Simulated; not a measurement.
**TcO2: densities and their changes**

Space group P4_2/mnm; the calculation finds a residual pressure of about 6 GPa at this fixed cell. The cell comes from a database of computed structures, not from a measurement.

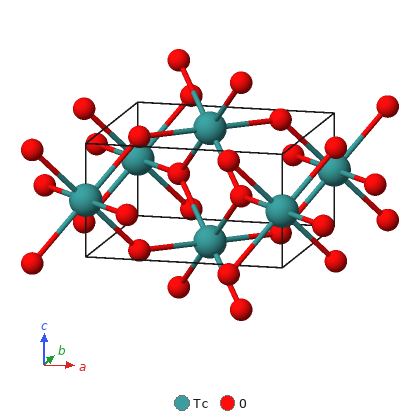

The conventional cell.

Input

```
crystal:
  lattice:
    - [4.7950676061, 0.0, 0.0]
    - [0.0, 4.7950676061, 0.0]
    - [0.0, 0.0, 2.7400821023]
  atoms:
    - { symbol: Tc, position: [0.5, 0.5, 0.0] }
    - { symbol: Tc, position: [0.0, 0.0, 0.5] }
    - { symbol: O, position: [0.71576267, 0.28423733, 0.5] }
    - { symbol: O, position: [0.78423733, 0.78423733, 0.0] }
    - { symbol: O, position: [0.28423733, 0.71576267, 0.5] }
    - { symbol: O, position: [0.21576267, 0.21576267, 0.0] }
basis:
  ecutwfc: 600
  fft_grid_basis: typed
kpoints:
  mp_grid: { grid: [6, 6, 10] }
hamiltonian:
  xc: pbe
  pseudopotentials: { kind: paw }
scf:
  occupations: { method: gaussian, width: 0.05 }
output:
  forces: true
  stress: true
  eigenvalues: true
  bader: true
  write_density: true
  volumetric_format: npy
  elf: true
```

Command:

```sh
dft run input.yaml --threads 2 --pin off --max-ram 4096MiB --backend cpu --events-out ev --progress --plain --runs-dir out
```

The picture shows the conventional cell (a = 4.80 Å, b = 4.80 Å, c = 2.74 Å, α = 90.00°, β = 90.00°, γ = 90.00°).

Computed with DFT PBE, scalar-relativistic, plane waves, PAW.

Core electrons are frozen (PAW), so the maps are meaningful between the atoms, not at the nuclei.

Part 1: Bonding charge

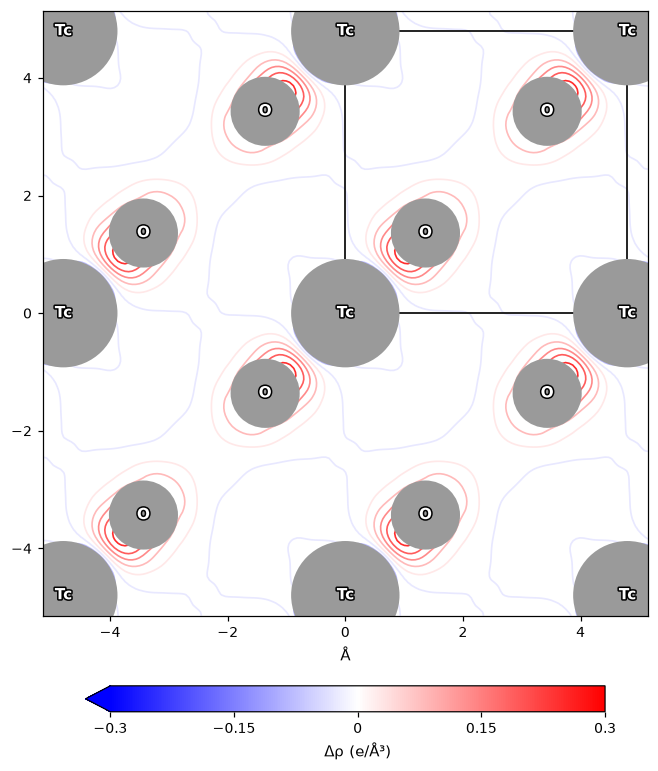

*Bonding charge density, ρ(crystal) − Σ ρ(neutral atoms): a map on the (001) plane of the conventional cell, with grey discs over the atomic cores. Cores are masked to 0.9 Å (Tc) and 0.6 Å (O).*

Read the map: where is density gained and where lost?

Answer. O–Tc (1.93 Å): Δρ is −0.02 e/Å³ at the midpoint (close to a masked core, so read it with care). Tc–Tc (2.74 Å): Δρ is +0.017 e/Å³ at the midpoint (this contact isn't in the plane drawn). Over the whole cell, outside the masked cores, the largest gain lies at the edge of the masked core of O, and the largest loss lies at the edge of the masked core of Tc. The rearranged charge, half the integral of |Δρ|, is about 0.25 e an atom. Bader charges: Tc +1.94 and O −0.97 e.

Part 2: States by energy

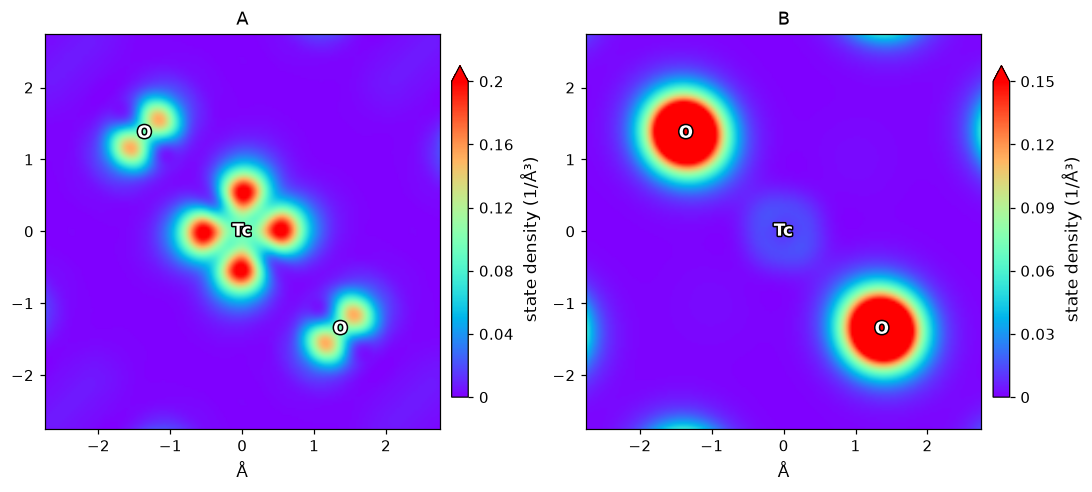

TcO2: densities of the states in two energy windows, on the (001) plane of the conventional cell.

The windows, about the Fermi level, are −20.8 to −18.7 eV and 0.0 to +1.2 eV. Which panel shows which?

Answer. Panel A: 0.0 to +1.2 eV, the empty states just over the Fermi level, mainly Tc 4d (70 %) and O 2p (30 %).
Panel B: −20.8 to −18.7 eV, a separate group of bands (semicore or deep states), mainly O 2s (85 %).
The characters are Löwdin shares on a minimal set of atomic orbitals.

Part 3: Change of volume

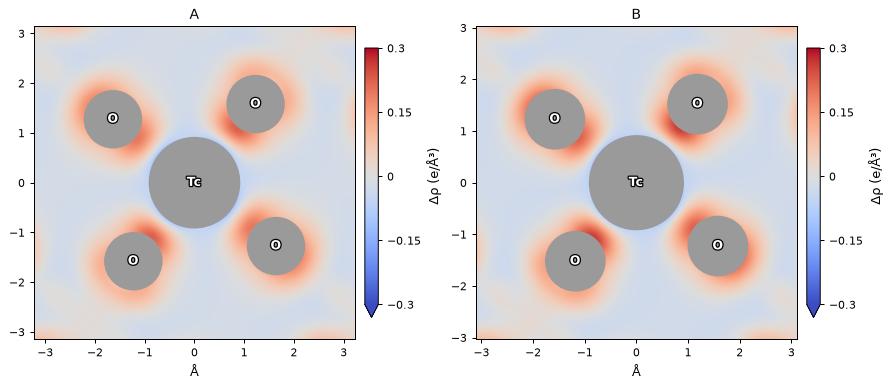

TcO2: deformation density on the (111) plane of the conventional cell at two volumes, with the same fractional coordinates and one colour scale. Grey discs cover the cores.

Which panel is the larger cell, by how much, and what changes?

Answer. A is the larger cell: A has 112 % of the volume of B.
The pressure is 6 GPa in B and −20 GPa in A.
Bader charges in B: Tc +1.94 and O −0.97 e; in A: Tc +1.89 and O −0.94 e.
The rearranged charge is 0.25 e an atom in B and 0.24 e in A.

Part 4: Putting it together

Charge passes from Tc (Pauling electronegativity 1.90) to O (3.44), the direction that the scale predicts; the Bader charges fall short of whole formal charges, as they usually do. The two pressures give a mean stiffness −ΔP/Δln V of about 235 GPa over this range, with the atoms held at their fractional positions.

Cost: 3 timed runs behind this (inputs of 6 atoms) needed 12 to 56 s of wall time each, on 2 threads of Intel Xeon at 2.5 GHz (Skylake/Cascade Lake). The hosts were shared, so the times are rough. The program was a development build.
